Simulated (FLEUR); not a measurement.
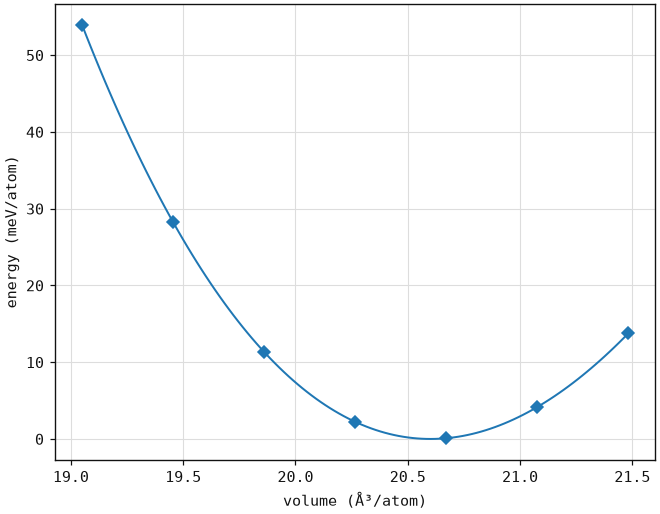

The picture above shows the energy against volume.

Method: all-electron LAPW DFT, no spin polarisation; energies at scaled volumes of the given cell, shape and fractions fixed, counted from the fit's minimum, third-order Birch-Murnaghan fit (FLEUR MaX-R8.1 (later development tree)). Level: PBEsol.

> For which of these solids was it computed?
A. PtSe₂, P-3m1 (No. 164)
B. I, Cmce (No. 64)
C. La₂O₃, P-3m1 (No. 164)

A, PtSe₂: energy from 0.08 meV/atom to 53.96 meV/atom, V0 20.6 Å³/atom, B0 127 GPa. The others give: La₂O₃, energy from 0.02 meV/atom to 43.13 meV/atom, V0 16 Å³/atom, B0 142 GPa; I, energy from 0.05 meV/atom to 14.69 meV/atom, V0 42.77 Å³/atom, B0 24.3 GPa.

For I, limits of the calculation: the atomic fractions, and in a volume scan the shape, are frozen while scaling, which makes layered, chain and framework solids too stiff.

For La₂O₃, limits of the calculation: the atomic fractions, and in a volume scan the shape, are frozen while scaling, which makes layered, chain and framework solids too stiff.

For PtSe₂, limits of the calculation: spin-orbit coupling left out, heavy elements; the atomic fractions, and in a volume scan the shape, are frozen while scaling, which makes layered, chain and framework solids too stiff.
